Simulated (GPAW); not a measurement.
System: ZnO (space group P6_3mc).

Computed with GPAW 26.7.0: PAW DFT in plane waves, on a grid or in atomic orbitals, no spin polarisation; energies at scaled volumes of the given cell, shape and fractions fixed, counted from the fit's minimum, third-order Birch-Murnaghan fit. All runs: no spin polarisation.

- occupations: Fermi–Dirac
- smearing width: 0.05 eV
- wave cutoff: 800 eV

Settings that differ: PBEsol: k mesh 9×9×5, potentials PAW-data-sets-made-by gpaw-setup-for-the-functional; r2SCAN: k mesh 8×8×4, potentials GPAW-PAW-data-sets-(gpaw-data-1.2.1); optPBE-vdW: k mesh 6×6×3, potentials GPAW-PAW-data-sets-(gpaw-data-1.2.1).

What does the calculation give for the energy against volume, with one curve for each functional? The cases: PBEsol; r2SCAN; optPBE-vdW.

The fitted equilibrium volumes, smallest first, are r2SCAN 11.777, PBEsol 11.781, optPBE-vdW 12.595 Å³/atom. The fitted bulk moduli, smallest first, are optPBE-vdW 126.8, PBEsol 144.5, r2SCAN 152.0 GPa.

PBEsol:
| volume (Å³/atom) | energy (meV/atom) |
| --- | --- |
| 11.19 | 14.91 |
| 11.42 | 5.16 |
| 11.66 | 0.58 |
| 11.90 | 0.52 |
| 12.14 | 4.60 |
| 12.38 | 12.37 |
| 12.61 | 23.45 |

r2SCAN:
| volume (Å³/atom) | energy (meV/atom) |
| --- | --- |
| 11.19 | 15.50 |
| 11.42 | 5.33 |
| 11.66 | 0.54 |
| 11.90 | 0.59 |
| 12.14 | 4.96 |
| 12.38 | 13.17 |
| 12.61 | 24.80 |

optPBE-vdW:
| volume (Å³/atom) | energy (meV/atom) |
| --- | --- |
| 11.19 | 76.51 |
| 11.42 | 51.12 |
| 11.66 | 31.16 |
| 11.90 | 16.73 |
| 12.14 | 7.03 |
| 12.38 | 1.60 |
| 12.61 | −0.01 |

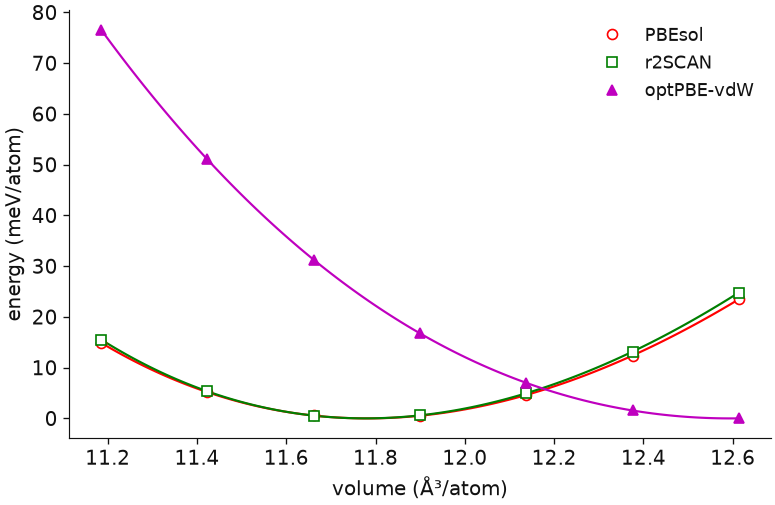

Keep in mind: coarse k mesh (optPBE-vdW); the fit and the printed pressures may not fully agree, or the minimum may lie near the end of the range (r2SCAN, optPBE-vdW); the atomic fractions, and in a volume scan the shape, are frozen while scaling, which makes layered, chain and framework solids too stiff.

Wall-clock times with 4 atoms in the input: optPBE-vdW equation of state, 2 min on one thread of Intel Xeon 6975P-C (Granite Rapids); PBEsol equation of state, 2.4 min on 4 MPI ranks of Arm Neoverse V2; r2SCAN equation of state, 5.7 min on 4 MPI ranks of Arm Neoverse V1. This isn't a like-for-like benchmark. The hosts were shared, so the times are rough.
